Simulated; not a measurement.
Start from this file.

```yaml
crystal:
  lattice:
    - [4.32952, 0.00000, 0.00000]
    - [0.00000, 2.68664, 0.00000]
    - [0.00000, 0.00000, 4.66187]
  atoms:
    - { symbol: Nb, position: [0.25000, 0.00000, 0.18819] }
    - { symbol: Nb, position: [0.75000, 0.00000, 0.81181] }
    - { symbol: Rh, position: [0.25000, 0.50000, 0.68282] }
    - { symbol: Rh, position: [0.75000, 0.50000, 0.31718] }
```

### Describe what this structure looks like.

Formula: NbRh. Its lattice is primitive orthorhombic, its space group Pmma (No. 51). One cell contains 2 Nb, 2 Rh, 4 atoms in all. The Nb atoms are each bonded to eight Rh and four Nb in a distorted anticuboctahedral arrangement (2.62 to 2.71 Å to Rh, 2.69 to 2.79 Å to Nb). Around each Rh lie eight Nb and four Rh in an anticuboctahedral arrangement (2.62 to 2.71 Å to Nb, 2.69 to 2.76 Å to Rh). The bonds build a three-dimensional framework.

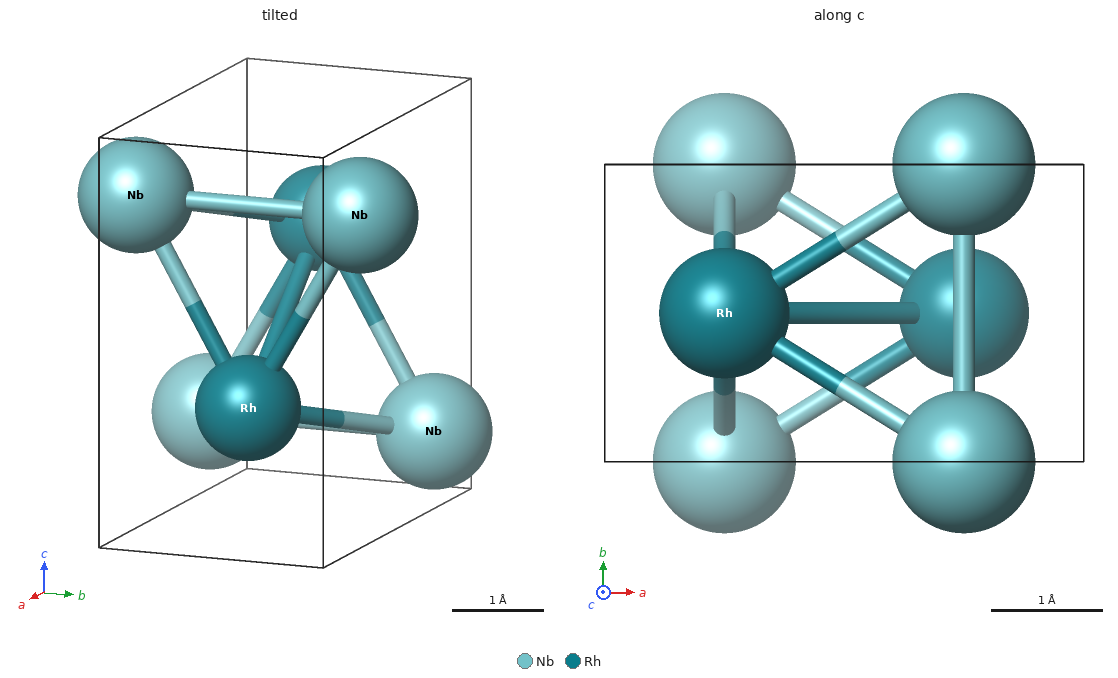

Shown here is a ball-and-stick view of the crystal, taken slightly off an axis and along the c axis. The edges of the conventional unit cell are marked. Colours: niobium teal, rhodium blue.

Source of the structure: a structure as deposited in the Crystallography Open Database. It was relaxed with DFT PBEsol, scalar-relativistic, plane waves, PAW under a constraint or pressure on the cell, so some stress remains.

At this level of theory the run's own cell isn't at rest (compressed, at 40 GPa), so its distances can differ from those at equilibrium, the more so the softer the solid.

Timing: the run behind this (4 atoms in its input) needed 80 s on one thread of Intel Xeon 6975P-C (Granite Rapids), with a peak memory of 0.76 GiB. Launch command: `dft run input.yaml --threads 1 --pin off --max-ram 2560MiB --backend cpu --events-out ev --progress --plain --runs-dir out`. The host was shared, so the time is rough. The program was a development build.
